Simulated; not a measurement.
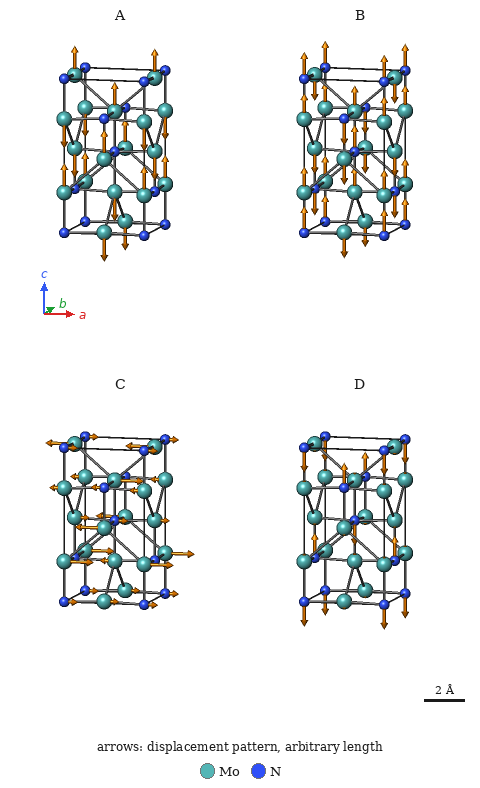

Four optical modes of a crystal of Mo2N at 0.98 times its rest volume at the zone centre, in no order (one member of each degenerate set). The orange arrows give the relative displacements of the atoms. Style: ball-and-stick. Shown: the conventional cell (2 times the calculation's cell), slightly off an axis. Lengths and directions refer to the drawn axes.

Level of theory: DFT PBE, scalar-relativistic, plane waves, PAW. Settings: plane-wave cutoff 420 eV; k-point mesh 12 × 12 × 12; occupations fermi dirac; smearing width 0.15 eV; no spin polarisation.

The frequencies depend somewhat on the k-mesh and the smearing.

**Order them from the lowest to the highest frequency (imaginary ones first).**

B (43 cm⁻¹), C (122 cm⁻¹), A (221 cm⁻¹), D (590 cm⁻¹). B, B₁g: All motion is along c; atoms of one kind move against one another, with no net shift of any sublattice; the kinetic energy is shared as Mo 91 %, N 9 %. C, E_g: All motion is along a; atoms of one kind move against one another, with no net shift of any sublattice; the kinetic energy is shared as Mo 98 %, N 2 %. A, B₂u: The N atoms stay at rest; all motion is along c; atoms of one kind move against one another, with no net shift of their sublattice; it stretches short Mo–N bonds (2.09 Å). D, B₁g: All motion is along c; atoms of one kind move against one another, with no net shift of any sublattice; it stretches short Mo–N bonds (2.09 Å); the kinetic energy is shared as N 91 %, Mo 9 %. The crystal is metallic in this run.

Run time: the PBE phonon run behind this took 5.9 min on 2 threads of Arm Neoverse V1, with a peak memory of 2.5 GiB. Command: `dft run input.yaml --threads 2 --pin off --max-ram 7168MiB --backend cpu --events-out ev --progress --plain --runs-dir out`. The host was shared, so the time is rough. The program was a development build.
